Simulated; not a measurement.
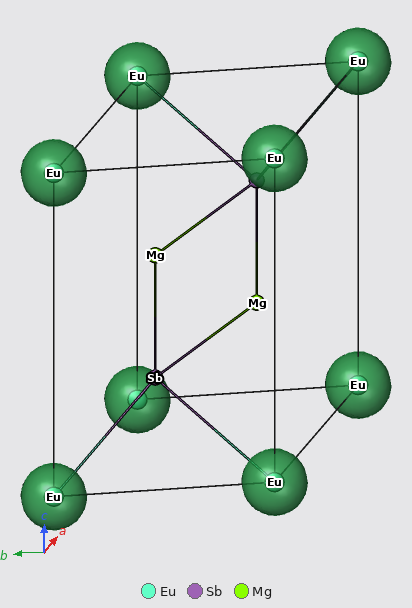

Figure 1: EuMg$_{2}$Sb$_{2}$. Isosurfaces of the spin density at +1 (green) and −1 e/Å³ (red), seen at an oblique angle. Sticks mark near contacts.

Space group P-3m1; no Hubbard U on the f states and no spin–orbit coupling; spin-polarised.

Method: Kohn-Sham DFT of a periodic cell, PBE, built-in PAW.

Core electrons are frozen (PAW), and the valence fields are smoothed inside the atomic spheres.

Describe the spin distribution.

The largest spin moments sit on Eu: +6.9 μB in one cell of 5 atoms: parallel main moments, as the calculation's own cell holds one site of this kind. The cell of the calculation (5 atoms) carries 7.0 μB of net spin moment. Only one sign reaches the isovalue.

Cost: the PBE single point behind this (5 atoms in its input) took 24 s of wall time on 2 threads of Arm Neoverse V1, with a peak memory of 0.61 GiB. The host was shared, so the time is rough. The program was a development build.
